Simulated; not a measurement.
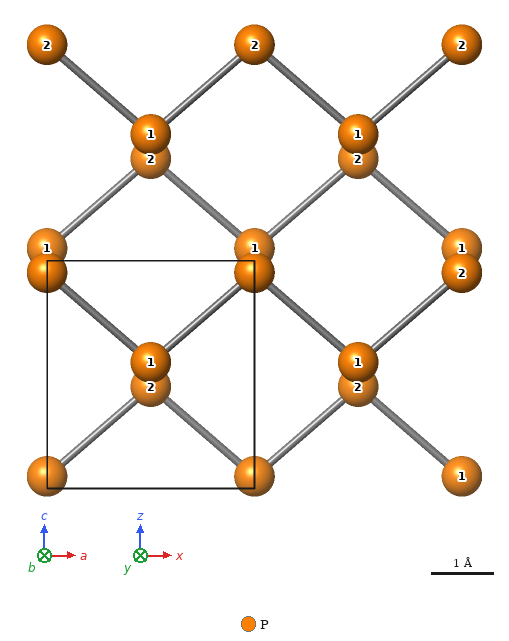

Energy scan for solid P (Imma), in which the cell is strained equally along x and y and separately along z, with the atoms kept at their fractional coordinates. x, y and z are the Cartesian axes of the input. The picture shows the reference cell. Style: ball-and-stick. Shown: the conventional cell (2 times the calculation's cell), repeated 2 × 2 × 2 with one cell outlined, along the b axis. Lengths and directions refer to the drawn axes.

The calculation used DFT r2SCAN, scalar-relativistic, plane waves, PAW. (plane-wave cutoff 500 eV; k-point mesh 18 × 18 × 18; occupations gaussian; smearing width 0.15 eV; no spin polarisation). Energies (free energies at the smearing named) are counted from the cell as listed in its source, which wasn't relaxed.

The input:
```yaml
crystal:
  lattice:
    - [-1.6915100431, 2.5151650373, 1.8589441358]
    - [1.6915100431, -2.5151650373, 1.8589441358]
    - [1.6915100431, 2.5151650373, -1.8589441358]
  atoms:
    - { symbol: P, position: [0.80330911, 0.05330911, 0.75] }
    - { symbol: P, position: [0.19669089, 0.94669089, 0.25] }
basis:
  ecutwfc: 500
kpoints:
  mp_grid: { grid: [18, 18, 18] }
hamiltonian:
  xc: r2scan
scf:
  occupations: { method: gaussian, width: 0.15 }
output:
  forces: true
  stress: true
  eigenvalues: true
```

Launched with:
```bash
dft run input.yaml --threads 1 --pin off --max-ram 2560MiB --backend cpu --events-out ev --progress --plain --runs-dir out
```

Question: Give the energy at each point on a grid with rows −0.080, −0.040, 0.000, 0.040, 0.080 and columns −0.080, −0.040, 0.000, 0.040, 0.080 (strain along x and y; strain along z).

Answer: Rows: strain along x and y; columns: strain along z; values in meV/atom.

|  | −0.080 | −0.040 | 0.000 | 0.040 | 0.080 |
| --- | --- | --- | --- | --- | --- |
| −0.080 | 410 | 302 | 232 | 192 | 179 |
| −0.040 | 183 | 103 | 61 | 51 | 65 |
| 0.000 | 86 | 23 | 0 | 7 | 38 |
| 0.040 | 88 | 41 | 30 | 47 | 86 |
| 0.080 | 165 | 131 | 129 | 153 | 197 |

In pairs of (strain along x and y; strain along z): the lowest computed point lies at (0.000, 0.000) (0 meV/atom), the highest at (−0.080, −0.080) (410 meV/atom). The valley is tilted: raising the in-plane strain is made harder by raising the strain along z. Over the ranges scanned the energy rises more along the first axis, the in-plane strain. The pressure runs from −13.7 GPa at (0.080, 0.080) to 43.3 GPa at (−0.080, −0.080).

As a map, interpolated between the computed points (dots):

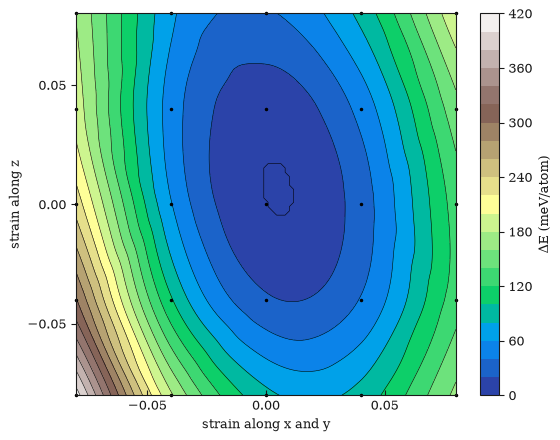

Run times: 25 of the runs behind this (r2SCAN single point; inputs of 2 atoms) needed 28 to 73 s of wall time each (median 41 s), on one thread of AMD EPYC (Zen 3) or Intel Xeon Platinum 8259CL (Skylake/Cascade Lake). The hosts were shared with other jobs. The program was a development build.
